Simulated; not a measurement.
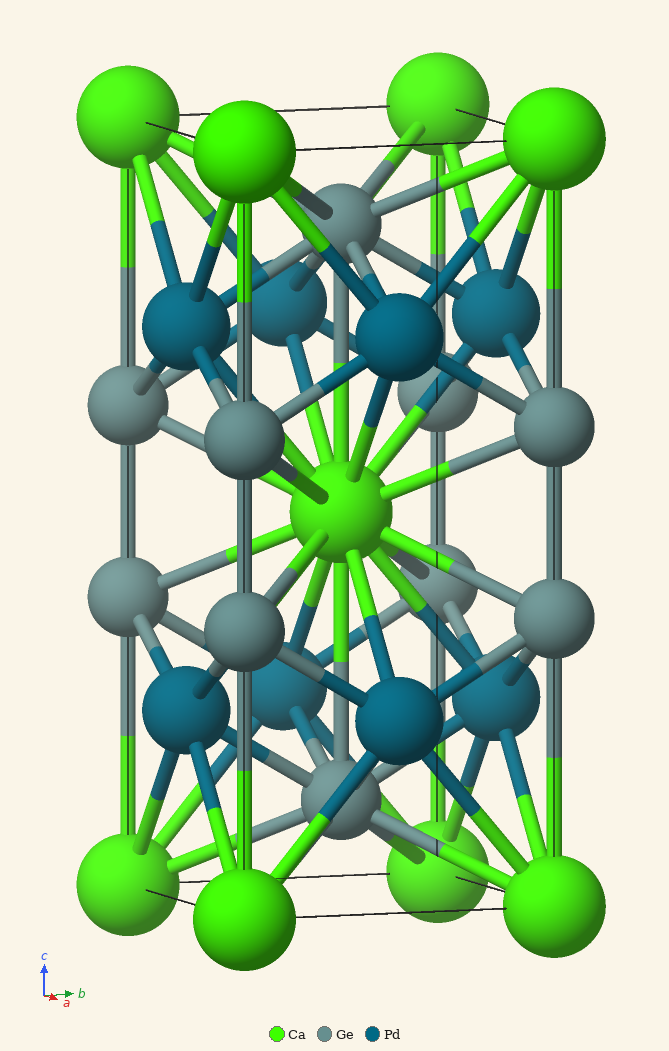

View slightly off an axis, drawn as a ball-and-stick model. The edges of the conventional unit cell are marked. Cell: a = 4.36 Å, b = 4.36 Å, c = 10.17 Å, α = 90.00°, β = 90.00°, γ = 90.00°.

Starting structure: a structure listed in the Materials Project. Earlier steps of the study may have refined or changed the cell and positions. A calculation with the program used it as input.

Caption:

Answer. It has the composition CaGe2Pd2. Space group: I4/mmm (No. 139). Lattice: body-centred tetragonal. Prototype: ThCr₂Si₂ type. Cell content 2 Ca, 4 Ge, 4 Pd; Z = 2.

The calculation used DFT PBE, scalar-relativistic, plane waves, PAW, with 420 eV cutoff, k-points about 0.17 Å⁻¹ apart, Gaussian smearing of 0.1 eV, no spin polarisation.

Classify it as metallic or gapped, with the value.

Answer. No gap: in this calculation bands cross the Fermi level.

Give the Bader charge of each element.

Answer. Ca +1.40 e; Ge -0.10 e; Pd -0.60 e.

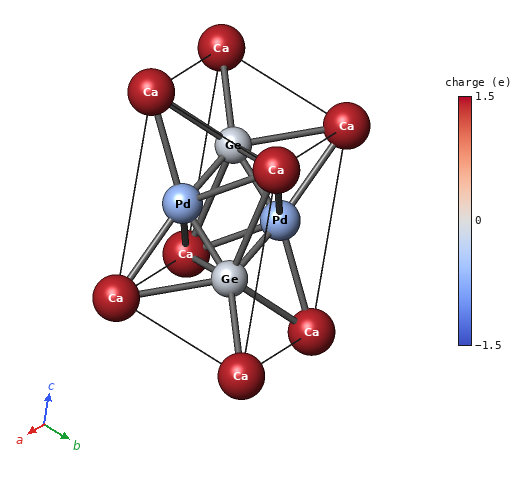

The atoms coloured by those charges. The run's cell of 5 atoms is drawn in a reduced setting, so axes and origin can differ from the first picture.

Does the calculation find this structure at rest?

Answer. Yes. All forces vanish to within 0.01 eV/Å. The pressure is 0.0 GPa, close to zero.

The PBE single point behind this (5 atoms in its input) took 3.3 min of wall time on one thread of Arm Neoverse V1. The command was `dft run input.yaml --threads 1 --pin off --max-ram 2560MiB --backend cpu --events-out ev --progress --plain --runs-dir out`. The host was shared, and the program was a development build.
